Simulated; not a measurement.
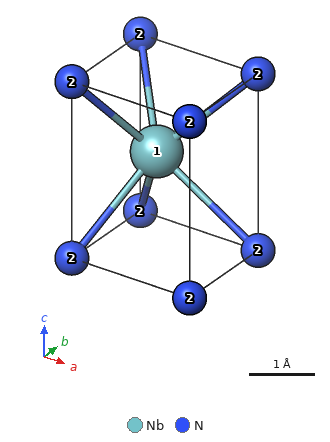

Fig. 1: The input geometry (ball-and-stick view of the cell of the calculation, seen slightly off an axis; atoms are numbered from 1 in the order of the input). An atom can appear more than once, as a periodic image.

# Geometry relaxation, with input and output: NbN

The run: geometry relaxation of NbN (2 atoms in the cell). Method and program: DFT PBEsol, scalar-relativistic, plane waves, PAW, no spin polarisation.

The structure was made by swapping elements on the sites of another compound; it need not be a known phase. It belongs to a series of runs on one base structure; here: Ta -> Nb on all its sites, cell and atoms relaxed. Figures and captions count atoms from 1; the log counts them from 0 in places.

### The input
```yaml
crystal:
  lattice:
    - [2.9335706401, 0.0, 0.0]
    - [-1.4667853201, 2.5405466982, 0.0]
    - [0.0, 0.0, 2.8571106333]
  atoms:
    - { symbol: Nb, position: [0.3333333333, 0.6666666667, 0.5] }
    - { symbol: "N", position: [0.0, 0.0, 0.0] }
basis:
  ecutwfc: 420
kpoints:
  mp_grid: { grid: [18, 18, 14] }
hamiltonian:
  xc: pbesol
scf:
  occupations: { method: gaussian, width: 0.1 }
output:
  forces: true
  stress: true
  eigenvalues: true
relax:
  adjacent_minimum: "off"
  f_tol: 0.01
  max_steps: 60
  cell: { stress_tol: 0.1 }
```

Launch command:
```bash
dft run input.yaml --threads 1 --pin off --max-ram 2560MiB --backend cpu --events-out ev --progress --plain --runs-dir out
```

### The program's output
```
Engine: dft, x86_64-unknown-linux-gnu
Pseudopotentials: kind: paw
Pseudopotential: Nb, paw, valence charge 13, recommended cutoff 420 eV (normal), Nb.paw
Pseudopotential: N, paw, valence charge 5, recommended cutoff 420 eV (normal), N.paw
Functional definition: PBEsol
  exchange = pbesol_x
  correlation = pbesol_c
Crystal: 2 atoms, lattice volume = 21.294 Å³
Basis set: ecut = 420 eV, 405 PW (Γ), exchange–correlation on 40×40×40 points (8 copies of the dense FFT grid, shifted against one another)
Bands: 13, of which v1, the nominal top of the filled ones, is band 9 counted from 1 (8 counted from 0)
Symmetry: 12 space group operations
Space group: P-6m2 (ITA 187), of the structure as read, at distance tolerance 2.8e-5 Å
k-points: 296 of 4536 (time reversal used)
Non-local potential: Nb, projectors of the file, l = 0: 3, l = 1: 2, l = 2: 2, l = 3: 1
Non-local potential: N, projectors of the file, l = 0: 2, l = 1: 2, l = 2: 1
PAW form: soft (Blöchl's): semilocal exchange-correlation on the pseudo side does not see the compensation charge
PAW frozen core: Nb, regenerated for the run's functional, and the local potential with it (the file was generated under x = pbe(κ = 0.804, μ = 0.2195149727645171), c = pbe(β = 0.06672455060314922))
PAW frozen core: N, regenerated for the run's functional, and the local potential with it (the file was generated under x = pbe(κ = 0.804, μ = 0.2195149727645171), c = pbe(β = 0.06672455060314922))
PAW one-centre angular grid: Nb, 590 points (default); XC on 64 Gauss nodes
PAW one-centre angular grid: N, 110 points (default); XC on 64 Gauss nodes
Initial density: superposition of atomic densities (neutral atoms: chi_scale 0, normalization atom), corrected by the library's trained network
Initial wavefunctions: pseudopotential atomic-orbital guess
Functional: x = pbesol(κ = 0.804, μ = 0.12345679012345678), c = pbesol(β = 0.046)
SCF iter   1: F=—  HF=-4876.589418 eV  |F-HF|=—  |Δ(HF+E_count)|=         —  Δρ=1.47e-2  dr2=3.67e-2  ethr=1.77e-3  ⟨swp⟩=5.0  Hψ=19058  notcnv=0
preconditioner: auto → none  [metal: Δε(μ)=0.012 eV  Ē_g=10.120 eV  σ=0.100 eV  W_gap=0.07  n_scr=8 (ndim 8)  ℏωp=25.4 eV  f_vac=0.000  D(μ)=0.25/eV (n_scr^D=0)  sad-step TF]
SCF iter   2: F=—  HF=-4876.585528 eV  |F-HF|=—  |Δ(HF+E_count)|=   3.89e-3  Δρ=8.73e-3  dr2=1.51e-2  ethr=2.04e-4  ⟨swp⟩=1.0  Hψ=6217  notcnv=0
SCF iter   3: F=—  HF=-4876.582790 eV  |F-HF|=—  |Δ(HF+E_count)|=   2.74e-3  Δρ=9.19e-4  dr2=1.07e-4  ethr=8.39e-5  ⟨swp⟩=2.1  Hψ=4728  notcnv=0
SCF iter   4: F=—  HF=-4876.582757 eV  |F-HF|=—  |Δ(HF+E_count)|=   3.31e-5  Δρ=2.02e-4  dr2=5.38e-6  ethr=5.93e-7  ⟨swp⟩=2.0  Hψ=6501  notcnv=0
SCF iter   5: F=—  HF=-4876.582765 eV  |F-HF|=—  |Δ(HF+E_count)|=   7.76e-6  Δρ=3.31e-5  dr2=2.18e-7  ethr=2.99e-8  ⟨swp⟩=2.9  Hψ=6149  notcnv=0
SCF iter   6: F=-4876.582765 eV  HF=-4876.582765 eV  |F-HF|=3.97e-9  |Δ(HF+E_count)|=   5.23e-8  Δρ=5.93e-6  dr2=5.88e-9  ethr=5.56e-10  ⟨swp⟩=5.2  Hψ=16222  notcnv=0
SCF 1 converged in 6 iterations: F = -4876.582765 eV  dr2 = 5.88e-9
  greatest PAW one-centre occupation: 0.998 electrons in one spin orbital (limit 2), on the Nb atom at site 0 (counted from 0), in its partial waves of l = 0
relax step   1: F+E_penalty+E_count = -4876.58276450 eV  Δ(F+E_penalty+E_count) = +0.000e0 eV  max|allowed force component| = 9.252e-17 eV/Å  Δτ_max = 0.0000 Å  P = +0.237 GPa  Ω = 21.294 Å³  (6 SCF iters, dr2 threshold 1.00e-7 eV, accepted)
Crystal: 2 atoms, lattice volume = 21.325 Å³
Initial density: handed on by an earlier stage of this run
Initial wavefunctions: those handed on with the density
iter 1 solved again at ethr=8.78e-8 eV; its pass at ethr=3.10e-3 eV (dr2=1.58e-5 eV) is discarded
SCF iter   1: F=—  HF=-4876.582624 eV  |F-HF|=—  |Δ(HF+E_count)|=         —  Δρ=3.44e-4  dr2=2.24e-5  ethr=8.78e-8  ⟨swp⟩=2.3  Hψ=23390  notcnv=0
preconditioner: auto → none  [metal: Δε(μ)=0.028 eV  Ē_g=10.164 eV  σ=0.100 eV  W_gap=0.16  n_scr=8 (ndim 8)  ℏωp=25.4 eV  f_vac=0.000  D(μ)=0.25/eV (n_scr^D=0)]
SCF iter   2: F=—  HF=-4876.582626 eV  |F-HF|=—  |Δ(HF+E_count)|=   1.94e-6  Δρ=1.19e-4  dr2=1.97e-6  ethr=8.78e-8  ⟨swp⟩=2.7  Hψ=5961  notcnv=0
iter 3 did not close the SCF: its close was put off for the readings that it lacked (scf_convergence_deferred on its scf_iter line)
SCF iter   3: F=-4876.582626 eV  HF=-4876.582626 eV  |F-HF|=1.03e-8  |Δ(HF+E_count)|=   3.01e-7  Δρ=2.70e-5  dr2=6.91e-8  ethr=1.09e-8  ⟨swp⟩=2.6  Hψ=5147  notcnv=0
iter 4 did not close the SCF: its close was put off for the readings that it lacked (scf_convergence_deferred on its scf_iter line)
SCF iter   4: F=-4876.582626 eV  HF=-4876.582626 eV  |F-HF|=4.91e-11  |Δ(HF+E_count)|=   9.12e-9  Δρ=2.12e-6  dr2=4.58e-10  ethr=3.84e-10  ⟨swp⟩=2.0  Hψ=4992  notcnv=0
iter 5 did not close the SCF: its close was put off for the readings that it lacked (scf_convergence_deferred on its scf_iter line)
SCF iter   5: F=-4876.582626 eV  HF=-4876.582626 eV  |F-HF|=1.82e-12  |Δ(HF+E_count)|=  6.64e-11  Δρ=2.07e-7  dr2=2.72e-12  ethr=2.54e-12  ⟨swp⟩=2.4  Hψ=6184  notcnv=0
SCF iter   6: F=-4876.582626 eV  HF=-4876.582626 eV  |F-HF|=3.64e-12  |Δ(HF+E_count)|=  2.73e-12  Δρ=3.33e-8  dr2=1.74e-13  ethr=1.00e-12  ⟨swp⟩=1.0  Hψ=8880  notcnv=0
SCF 2 converged in 6 iterations: F = -4876.582626 eV  dr2 = 1.74e-13
relax step   2: F+E_penalty+E_count = -4876.58262561 eV  Δ(F+E_penalty+E_count) = +1.389e-4 eV  max|allowed force component| = 1.110e-16 eV/Å  Δτ_max = 0.0000 Å  P = -0.191 GPa  Ω = 21.325 Å³  energy of the carried Pulay correction = -8.375e-5 eV  (6 SCF iters, dr2 threshold 2.00e-7 eV, rejected (line search))
Crystal: 2 atoms, lattice volume = 21.308 Å³
iter 1 solved again at ethr=3.08e-8 eV; its pass at ethr=3.10e-3 eV (dr2=5.55e-6 eV) is discarded
SCF iter   1: F=—  HF=-4876.582743 eV  |F-HF|=—  |Δ(HF+E_count)|=         —  Δρ=2.15e-4  dr2=8.73e-6  ethr=3.08e-8  ⟨swp⟩=2.8  Hψ=23717  notcnv=0
preconditioner: auto → none  [metal: Δε(μ)=0.032 eV  Ē_g=10.170 eV  σ=0.100 eV  W_gap=0.18  n_scr=8 (ndim 8)  ℏωp=25.4 eV  f_vac=0.000  D(μ)=0.25/eV (n_scr^D=0)]
SCF iter   2: F=—  HF=-4876.582749 eV  |F-HF|=—  |Δ(HF+E_count)|=   5.85e-6  Δρ=7.50e-5  dr2=6.95e-7  ethr=3.08e-8  ⟨swp⟩=2.9  Hψ=6259  notcnv=0
SCF iter   3: F=—  HF=-4876.582749 eV  |F-HF|=—  |Δ(HF+E_count)|=   4.50e-7  Δρ=1.75e-5  dr2=2.36e-8  ethr=3.86e-9  ⟨swp⟩=2.8  Hψ=5882  notcnv=0
SCF iter   4: F=—  HF=-4876.582749 eV  |F-HF|=—  |Δ(HF+E_count)|=   5.25e-9  Δρ=1.32e-6  dr2=1.61e-10  ethr=1.31e-10  ⟨swp⟩=2.0  Hψ=5446  notcnv=0
iter 5 did not close the SCF: its close was put off for the readings that it lacked (scf_convergence_deferred on its scf_iter line)
SCF iter   5: F=-4876.582749 eV  HF=-4876.582749 eV  |F-HF|=1.82e-12  |Δ(HF+E_count)|=  4.37e-11  Δρ=2.10e-7  dr2=5.09e-12  ethr=1.00e-12  ⟨swp⟩=2.6  Hψ=6463  notcnv=0
SCF iter   6: F=-4876.582749 eV  HF=-4876.582749 eV  |F-HF|=2.73e-12  |Δ(HF+E_count)|=  1.82e-12  Δρ=4.03e-8  dr2=7.01e-14  ethr=1.00e-12  ⟨swp⟩=2.3  Hψ=11658  notcnv=0
SCF 3 converged in 6 iterations: F = -4876.582749 eV  dr2 = 7.01e-14
relax step   3: F+E_penalty+E_count = -4876.58274876 eV  Δ(F+E_penalty+E_count) = +1.575e-5 eV  max|allowed force component| = 6.476e-17 eV/Å  Δτ_max = 0.0000 Å  P = +0.024 GPa  Ω = 21.308 Å³  energy of the carried Pulay correction = -3.887e-5 eV  (6 SCF iters, accepted)
Initial wavefunctions: pseudopotential atomic-orbital guess (no wavefunctions were taken with the density)
iter 1 solved again at ethr=5.88e-8 eV; its pass at ethr=3.10e-3 eV (dr2=1.06e-5 eV) is discarded
SCF iter   1: F=—  HF=-4876.582781 eV  |F-HF|=—  |Δ(HF+E_count)|=         —  Δρ=4.73e-6  dr2=6.05e-10  ethr=5.88e-8  ⟨swp⟩=3.1  Hψ=30370  notcnv=0
eigensolver tolerance schedule: the retry pair's looser diagonalisation over-reported the residual by 17516.57 of it (diagonalisation noise at 0.50 of the residual, at the tolerance the schedule requests for it); recorded, not acted on — ethr = c·dr2/N_el stays at c = 1.0e-1
SCF iter   2: F=—  HF=-4876.582790 eV  |F-HF|=—  |Δ(HF+E_count)|=   8.63e-6  Δρ=2.46e-6  dr2=1.94e-10  ethr=3.36e-12  ⟨swp⟩=3.1  Hψ=8661  notcnv=0
iter 3 did not close the SCF: its close was put off for the readings that it lacked (scf_convergence_deferred on its scf_iter line)
SCF iter   3: F=-4876.582790 eV  HF=-4876.582790 eV  |F-HF|=2.73e-12  |Δ(HF+E_count)|=  3.15e-10  Δρ=4.28e-7  dr2=1.34e-11  ethr=1.08e-12  ⟨swp⟩=2.0  Hψ=5146  notcnv=0
iter 4 did not close the SCF: its close was put off for the readings that it lacked (scf_convergence_deferred on its scf_iter line)
SCF iter   4: F=-4876.582790 eV  HF=-4876.582790 eV  |F-HF|=9.09e-13  |Δ(HF+E_count)|=  9.09e-12  Δρ=1.32e-7  dr2=1.83e-12  ethr=1.00e-12  ⟨swp⟩=1.0  Hψ=3848  notcnv=0
iter 5 did not close the SCF: its close was put off for the readings that it lacked (scf_convergence_deferred on its scf_iter line)
SCF iter   5: F=-4876.582790 eV  HF=-4876.582790 eV  |F-HF|=2.73e-12  |Δ(HF+E_count)|=  1.82e-12  Δρ=3.10e-8  dr2=1.24e-13  ethr=1.00e-12  ⟨swp⟩=1.0  Hψ=3848  notcnv=0
iter 6 did not close the SCF: its close was put off for the readings that it lacked (scf_convergence_deferred on its scf_iter line)
SCF iter   6: F=-4876.582790 eV  HF=-4876.582790 eV  |F-HF|=9.09e-13  |Δ(HF+E_count)|=  2.73e-12  Δρ=8.54e-9  dr2=9.66e-15  ethr=1.00e-12  ⟨swp⟩=1.0  Hψ=3848  notcnv=0
SCF iter   7: F=-4876.582790 eV  HF=-4876.582790 eV  |F-HF|=2.73e-12  |Δ(HF+E_count)|=  9.09e-13  Δρ=2.04e-9  dr2=5.27e-16  ethr=1.00e-12  ⟨swp⟩=1.0  Hψ=8892  notcnv=0
SCF 4 converged in 7 iterations: F = -4876.582790 eV  dr2 = 5.27e-16
relax step   4: F+E_penalty+E_count = -4876.58278985 eV  Δ(F+E_penalty+E_count) = -4.110e-5 eV  max|allowed force component| = 7.401e-17 eV/Å  Δτ_max = 0.0000 Å  P = +0.027 GPa  Ω = 21.308 Å³  stress off target by 4.01e-2 GPa  SCF on the basis re-selected at this cell (its energy is not comparable with the rows above)  (7 SCF iters)
```

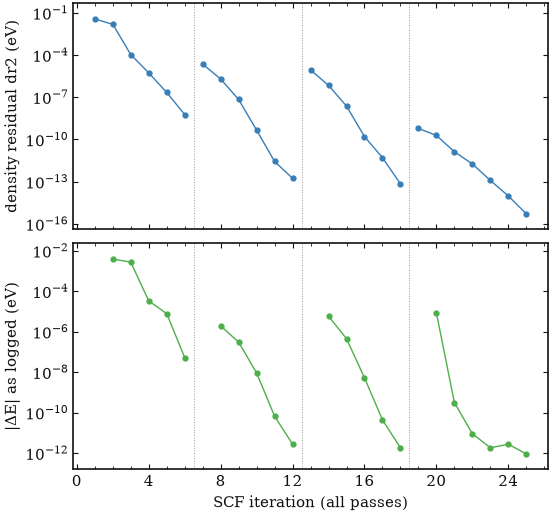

Fig. 2: Convergence of the self-consistent field: density residual dr2 and size of the energy change against the SCF iteration. The dotted lines part the SCF passes of the relaxation: geometry steps, rejected trials and re-solves on a re-selected basis. The passes take 6, 6, 6 and 7 iterations.

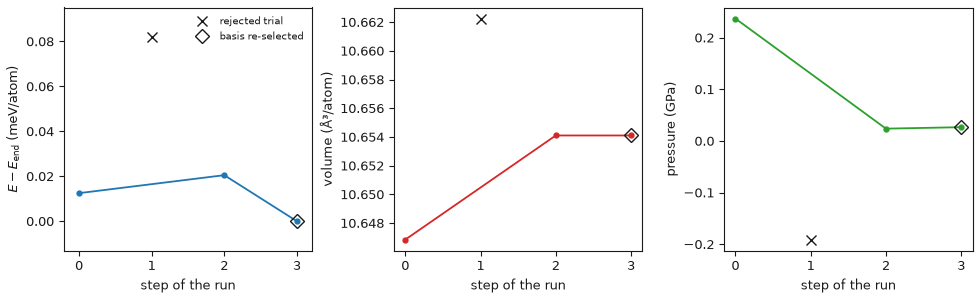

Fig. 3: Progress of the relaxation, step by step (the first geometry is step 0 here and step 1 in the log). The atoms keep their places relative to the cell (all moves are under 0.005 Å). After 2 geometry steps the energy has risen by next to nothing (0.0 meV per atom). All forces vanish by symmetry, so only the cell relaxes. Pressure: 0.24 GPa at the start and 0.03 GPa at the end. The line search rejected the trial step at point 1 (counted from 0) and went back. A last SCF at the same geometry on a re-selected plane-wave basis shifts the energy by next to nothing (0.0 meV per atom).

```
basis re-selected at this cell: Δ(F+E_penalty+E_count) = -4.110e-5 eV, ΔP = +0.003 GPa vs the last step (what re-selecting the basis moved, of the pressure what is left beyond the Pulay correction that the steps carried, after the strain that the cell walked since its last selection, with what the two solves' SCF thresholds leave and, on support functions, any second-order correction that the steps lacked; it is no measure of the basis error at this ecutwfc). This SCF's stress stands 4.01e-2 GPa from its target on what of the cell is left free (relax.cell.stress_tol is 1.00e-1 GPa) and its largest allowed force component is 7.40e-17 eV/Å (relax.f_tol is 1.00e-2 eV/Å): within both
SCF converged after 7 iterations
Free energy (F): -4876.582790 eV
Harris-Foulkes:  -4876.582790 eV  (|F-HF|=2.73e-12)
Internal energy: -4876.581564 eV  (E = F + TS)
E sigma→0 (E₀):  -4876.582177 eV
Entropy (-TS):   -0.001226 eV (-0.613 meV/atom)
Fermi energy:    19.330963 eV
--- Per-component energies (eV) ---
  E_band       = -15.754896
  E_kinetic    = 527.985652
  E_local      = -738.059586  (includes V_loc(G=0)·N_el)
  E_nonlocal   = 164.868516
  E_hartree    = 223.620548
  E_xc         = -235.766913
  E_vxc        = -290.894689  (∫ρ·V_xc dr)
  E_paw        = -3139.452036  (= ΣΔE_a)
  E_vpaw       = -126.895979  (= ΣTr[D̂ρ^β])
  E_aug_tail   = 0.000094  (compensation charges beyond the density's cutoff)
  E_ewald      = -1679.994647
  E_core_change = 0.216808  (= ΣΔE_core)
  E_smearing   = -0.001226  (= −TS)
  E_closure    = -0.000000  (closes the sum)
  Σ components = -4876.582790   (vs F -4876.582790, Δ=0.00e0)
--- Forces (eV/Å), atoms counted from 1 ---
  atom   1  Nb     0.00000000     0.00000000    -0.00000000
  atom   2  N      0.00000000    -0.00000000    -0.00000000
  max |Σ_I F_I| component: 1.30e-16 eV/Å
--- Stress (GPa, compression-positive) ---
        0.020000       0.000000      -0.000000
        0.000000       0.020000      -0.000000
       -0.000000      -0.000000       0.040141
  P = ⅓ Tr σ = 0.0267 GPa (0.267 kbar)
--- Band table (eV; the first three rows and the last of 296) ---
  k-point 0: bands = ["-36.0450", "-11.7851", "-11.5583", "-11.5583", "2.5979", "14.9947", "14.9947", "15.4034", "16.9495", "22.6057", "22.6057", "22.7965", "22.7965"]
  k-point 1: bands = ["-36.0389", "-11.8507", "-11.5530", "-11.5530", "2.7010", "15.0359", "15.0359", "15.1673", "17.1496", "21.8440", "21.8440", "22.9543", "23.3819"]
  k-point 2: bands = ["-36.0218", "-12.0309", "-11.5382", "-11.5382", "2.9931", "14.5583", "15.1525", "15.1525", "17.7069", "20.9735", "20.9735", "23.3557", "23.7249"]
  k-point 295: bands = ["-35.7353", "-12.5814", "-12.2853", "-12.1875", "4.0628", "11.4126", "13.3114", "16.1099", "19.0994", "23.2098", "23.7509", "25.3918", "26.5155"]
--- Relaxed structure (3 steps of the walk, 2 accepted, 1 SCFs on fresh bases) ---
  F+E_penalty+E_count = -4876.58278985 eV   max|allowed force component| = 7.401e-17 eV/Å   (the final SCF, on the basis selected at the relaxed cell)
  cell:  # Å, volume = 21.3082 Å³
    - [2.934928252413692, 2.8880987442467565e-11, 1.192596153866713e-20]
    - [-1.4674641262318575, 2.5417224248604837, -5.962980769435845e-21]
    - [1.1615125628191218e-20, -7.279284780561152e-34, 2.8564161240748493]
  atoms:
    - { symbol: Nb, position: [0.3333333333333333, 0.6666666666666666, 0.5] }
    - { symbol: N, position: [-1.836348912718147e-55, -2.7755575615628914e-17, 4.634321196155077e-35] }
```

### Trajectory as extended XYZ (Å, eV, eV/Å), 4 frames, from step=1 to step=4
```
2
Lattice="2.9336 0.0000 0.0000 -1.4668 2.5405 0.0000 0.0000 0.0000 2.8571" Properties=species:S:1:pos:R:3:forces:R:3 step=1 energy=-4876.58277 pressure_GPa=0.24
Nb    0.0000    1.6937    1.4286    0.0000   0.0000   0.0000
N     0.0000    0.0000    0.0000    0.0000   0.0000   0.0000
2
Lattice="2.9372 0.0000 0.0000 -1.4686 2.5437 0.0000 0.0000 0.0000 2.8541" Properties=species:S:1:pos:R:3:forces:R:3 step=2 energy=-4876.58263 pressure_GPa=-0.19 accepted=F
Nb    0.0000    1.6958    1.4271    0.0000   0.0000   0.0000
N     0.0000    0.0000    0.0000    0.0000   0.0000   0.0000
2
Lattice="2.9349 0.0000 0.0000 -1.4675 2.5417 0.0000 0.0000 0.0000 2.8564" Properties=species:S:1:pos:R:3:forces:R:3 step=3 energy=-4876.58275 pressure_GPa=0.02
Nb    0.0000    1.6945    1.4282    0.0000   0.0000   0.0000
N     0.0000    0.0000    0.0000    0.0000   0.0000   0.0000
2
Lattice="2.9349 0.0000 0.0000 -1.4675 2.5417 0.0000 0.0000 0.0000 2.8564" Properties=species:S:1:pos:R:3:forces:R:3 step=4 energy=-4876.58279 pressure_GPa=0.03
Nb    0.0000    1.6945    1.4282    0.0000   0.0000   0.0000
N     0.0000    0.0000    0.0000    0.0000   0.0000   0.0000
```

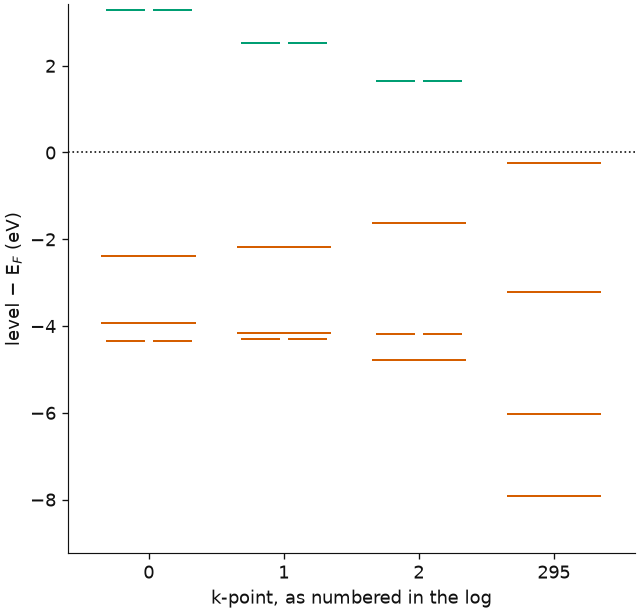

Fig. 4: Kohn–Sham levels near the Fermi level (dotted) at the few k-points that the log prints; levels within 0.02 eV of each other stand side by side. The system is metallic on the full mesh.

### Summary

```tsv
quantity	value
outcome	converged
space group (tolerance 0.01 Å)	P-6m2 (187)
electrons treated	18
free energy	−4876.5828 eV
Fermi energy	19.331 eV
gap on the k-point mesh	none (metallic)
pressure	0.03 GPa
final volume	21.31 Å³
largest force (length of the vector) at the end	under 0.001 eV/Å
final cell	a = 2.935 Å, b = 2.935 Å, c = 2.856 Å, α = 90.00°, β = 90.00°, γ = 120.00°
hardware	1 thread of Intel Xeon @ 2.70GHz, 189 GiB of memory available, shared host
wall time	33 s
peak memory	0.43 GiB
```
